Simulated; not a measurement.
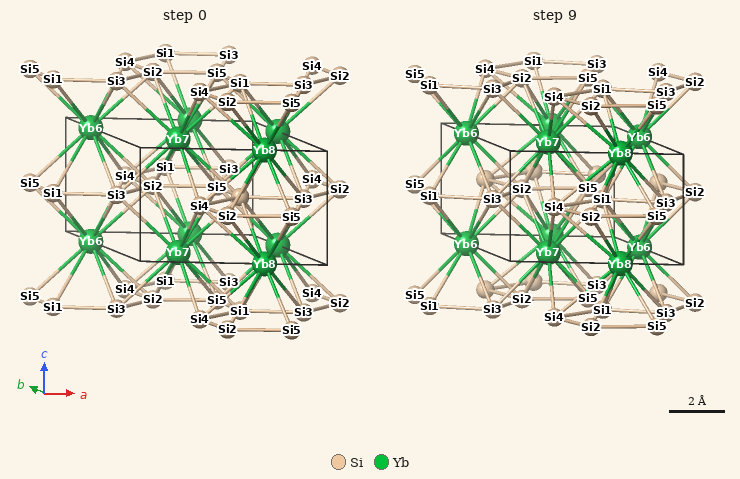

The structure of solid Yb₃Si₅ (set up in P-62m) before (left) and after (right) a relaxation, at one scale.

The picture is a ball-and-stick view of the cell of the calculation, seen slightly off an axis.

Level of theory: DFT PBEsol, scalar-relativistic, plane waves, PAW. Set-up: plane-wave cutoff 420 eV; k-point mesh 6 × 6 × 8; occupations gaussian; smearing width 0.05 eV; no spin polarisation; cell and atoms relaxed; force threshold 0.005 eV/Å; at most 80 steps.

### What changed between the two?

The largest moves relative to the cell, 0.41 Å, are those of Si3, Si4 and Si5. Si3 goes along −b. Largest moves by element: Si 0.41 Å, Yb 0.18 Å. The volume changes by −16.8 %, with a = b 6.932 → 6.419 Å (−7.4 %), c 4.253 → 4.128 Å (−2.9 %). Near-neighbour distances that change, for instance: Si3–Si4 3.815 → 2.828 Å, Yb6–Yb7 3.987 → 3.546 Å, Si1–Yb6 3.134 → 2.907 Å, Si3–Yb7 3.109 → 2.929 Å. The space group stays P-62m (No. 189). The energy falls by 0.892 eV per cell of the calculation in 6 accepted moves (9 points after the start). The largest force component goes from 0.26 to 0.00023 eV/Å. Pressure: −6.30 GPa at the start and 0.00 GPa at the end. The line search rejected the trial step at point 4 of the run, counted from 0. The SCF was repeated twice at an unchanged geometry on a basis and grid sized afresh for the cell, which shifted the energy by 2.8 meV per cell of the calculation at most. Cost: 54 s on 8 threads of Intel(R) Xeon(R) Platinum 8259CL CPU @ 2.50GHz (Skylake/Cascade Lake), with other jobs on the host, peak memory 0.99 GiB.

Limits of the set-up: 4f states are treated without a Hubbard U.
